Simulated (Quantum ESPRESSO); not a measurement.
```yaml
crystal:
  lattice:
    - [4.42265, 0.00000, 0.00000]
    - [0.00000, 4.42265, 0.00000]
    - [0.00000, 0.00000, 4.42265]
  atoms:
    - { symbol: Ta, position: [0.50000, 0.00000, 0.00000] }
    - { symbol: Ta, position: [0.00000, 0.50000, 0.00000] }
    - { symbol: Ta, position: [0.00000, 0.00000, 0.50000] }
    - { symbol: Ta, position: [0.50000, 0.50000, 0.50000] }
    - { symbol: N, position: [0.00000, 0.00000, 0.00000] }
    - { symbol: N, position: [0.50000, 0.50000, 0.00000] }
    - { symbol: N, position: [0.50000, 0.00000, 0.50000] }
    - { symbol: N, position: [0.00000, 0.50000, 0.50000] }
```

Space group Fm-3m; a cell that goes back to a database of computed crystals (as listed there, or changed since), not necessarily the ambient phase; computed pressure about −10 GPa in this cell.

Computed with Kohn-Sham DFT of a periodic cell, PBEsol, spin-orbit coupling, PseudoDojo 0.4 FR PBE standard (Quantum ESPRESSO).

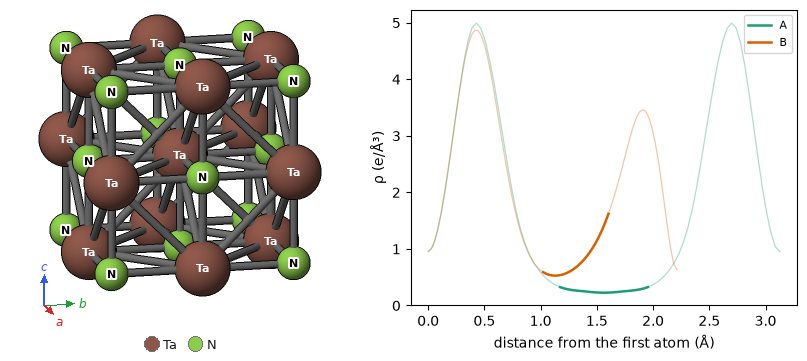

TaN. Valence charge density (pseudo) along straight lines between neighbouring atoms. Thin, pale parts lie inside the atomic spheres. The structure is drawn too.

In a pseudopotential calculation such maps are meaningful between the atoms, not at the nuclei.

Q: Which curve belongs to which contact (Ta–N and Ta–Ta)? The first atom named is at distance zero.

A: Curve A: Ta–Ta (3.13 Å): the density is about 0.23 e/Å³ at the midpoint. Curve B: Ta–N (2.21 Å): ρ is about 0.53 e/Å³ halfway.

Run time: the PBEsol band structure with spin-orbit coupling behind this (2 atoms in its input) took 2 min of wall time on 2 MPI ranks of Arm Neoverse V1. The host was shared, so the time is rough. Quantum ESPRESSO was version 7.5.
